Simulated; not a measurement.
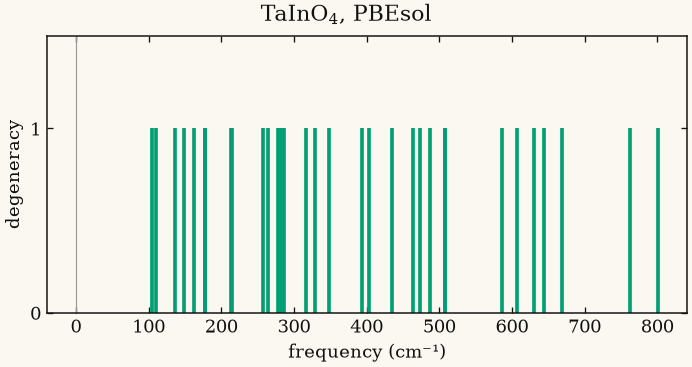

The picture above shows the zone-centre optical phonon frequencies (the three acoustic modes are left out) for TaInO₄, space group P2/c (No. 13).

Starting cell:
```yaml
crystal:
  lattice:
    - [4.83741, 0.00000, 0.00645]
    - [0.00000, 5.80171, 0.00000]
    - [-0.12156, 0.00000, 5.15980]
  atoms:
    - { symbol: Ta, position: [0.50000, 0.67227, 0.25000] }
    - { symbol: Ta, position: [0.50000, 0.32773, 0.75000] }
    - { symbol: In, position: [0.00000, 0.17677, 0.25000] }
    - { symbol: In, position: [0.00000, 0.82323, 0.75000] }
    - { symbol: O, position: [0.24031, 0.12025, 0.59949] }
    - { symbol: O, position: [0.75969, 0.12025, 0.90051] }
    - { symbol: O, position: [0.75969, 0.87975, 0.40051] }
    - { symbol: O, position: [0.24031, 0.87975, 0.09949] }
    - { symbol: O, position: [0.28573, 0.39756, 0.06394] }
    - { symbol: O, position: [0.71427, 0.39756, 0.43606] }
    - { symbol: O, position: [0.71427, 0.60244, 0.93606] }
    - { symbol: O, position: [0.28573, 0.60244, 0.56394] }
```

How it was computed, with an electronic-structure code: harmonic phonon frequencies at the zone centre with atoms at rest in the given cell, without the long-range term of polar modes, the three translations left out, imaginary frequencies are negative; plane waves with PAW datasets, Γ-centred k mesh. Level: PBEsol, no spin polarisation.

wave cutoff 420 eV; k mesh 6×4×6; occupations fixed; pressure 0 GPa; phonon method linear response.

### What do the frequencies say about stability?

No frequency is imaginary, so the structure is stable to these displacements (zone-boundary modes weren't tested here).

### What is the highest frequency?

The highest mode lies at 801.4 cm⁻¹ (without the field of polar modes).

Time and hardware: the PBEsol phonon run behind this took 6.9 min of wall time on 4 threads of Intel Xeon Platinum 8175M (Skylake/Cascade Lake), with a peak memory of 3.2 GiB. Command: `dft run input.yaml --threads 4 --pin off --max-ram 12288MiB --backend cpu --events-out ev --progress --plain --runs-dir out`. The host was shared, and the program was a development build.
